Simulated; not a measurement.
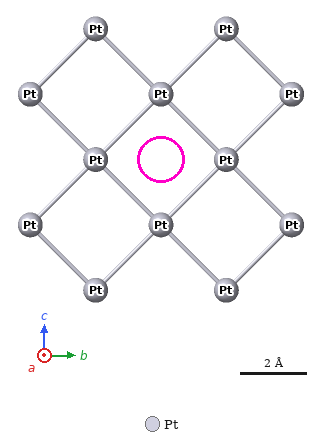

Perfect Pt. Style: ball-and-stick. Shown: the atoms within 4.6 Å of one point, in a slice 3.4 Å thick across the line of sight, along the a axis.

The calculation used an electronic-structure code, DFT PBE, scalar-relativistic, plane waves, PAW. Set-up: plane-wave cutoff 420 eV; k-point mesh 5 × 5 × 5; occupations gaussian; smearing width 0.1 eV; no spin polarisation. The cell is small and the k-mesh coarse, so the numbers are rough. The axes drawn are those of the host's conventional cell.

An extra platinum atom is put between the host's atoms (an interstitial) at the ringed place, in charge state 0. The supercell has 16 sites, and the atoms are relaxed at the host's cell.

Q: How do the neighbours respond?

A: The Pt atom starts at a place that has, in the undisturbed host, about 6 Pt at 1.99 Å around it and ends with 7 Pt at 2.37 to 2.77 Å. Of the host's atoms, a platinum atom moves furthest from its site, by 0.54 Å. The Pt atom itself moves about 0.29 Å from where it was put, the exact value depending on how a shift of the host is counted.

The relaxed defect, seen from the same direction:

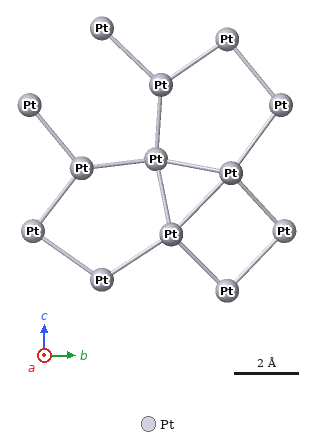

Wall-clock times, where recorded: PBE single point (16 atoms), 7.3 s; PBE relaxation (17 atoms), 17 min. They ran on 4 threads of Intel Xeon at 2.7 GHz. The times give a sense of scale, and aren't a controlled comparison. The machines were shared, so the times are rough. The program was a development build.
